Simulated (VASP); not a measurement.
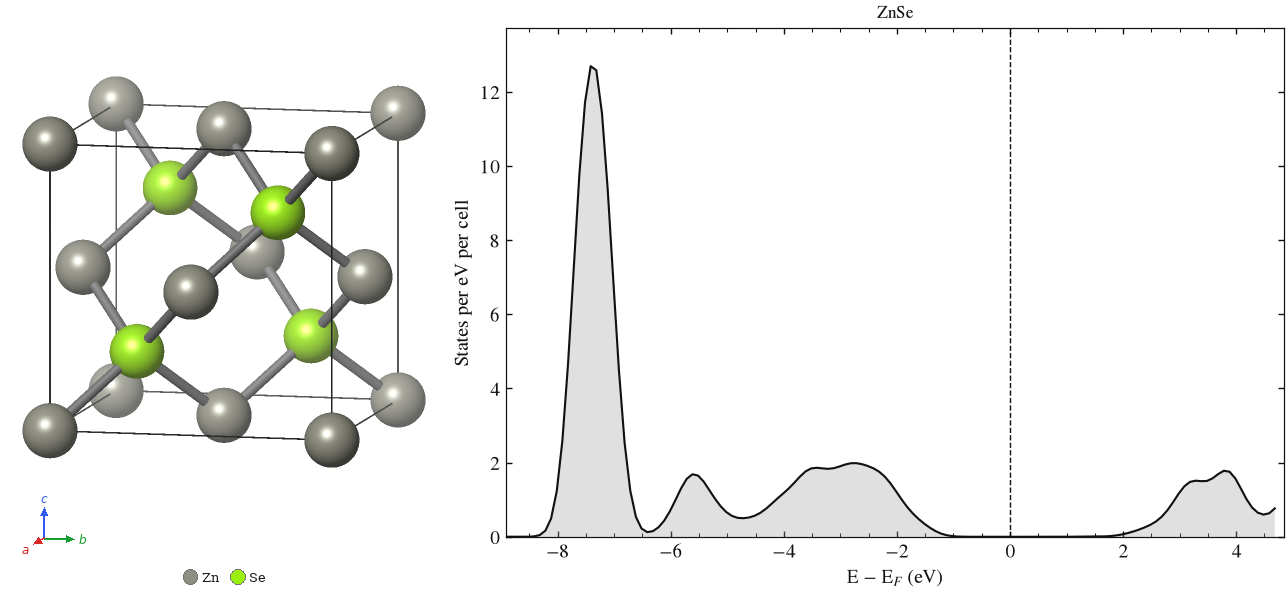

Density of states, beside the structure. Energies are counted from the Fermi level, put mid-gap where there is a gap. The DOS curve is built from the levels of the k mesh with Gaussians 0.55 eV wide, which also blur the band edges; ripples of that width can come from the mesh.

Calculation on zincblende ZnSe, space group F-43m, 2 atoms in the primitive cell; cubic a = 5.641 Å.

Computed with VASP 6.6.1: TB-mBJ, VASP PAW PBE potentials, release 64 (Zn, Se), no spin polarisation, no spin-orbit coupling, 8×8×8 k mesh, 520 eV cutoff.

Is there a gap at the Fermi level, and how wide?

Answer. There is a gap; over the k points computed it is 2.82 eV (direct to within 0.02 eV).

Where is the tallest peak of the filled states in the window?

Answer. Within the window shown, the tallest peak of the filled states lies 6.0 eV under the valence-band top, at about 13 states per eV and cell.

The PAW data sets were made with another functional. Spin-orbit coupling is left out, which matters for Se. This is a model potential built to give gaps, with no total energy. The cell was derived from a database entry in an earlier step, so it needn't be the measured one.

Cost: the TB-mBJ band structure behind this (2 atoms in its input) needed 95 s (wall time) on one MPI rank of Intel Xeon 6975P-C (Granite Rapids). The command was `mpirun -np 1 vasp_std > vasp.out`. The host was shared with other jobs.
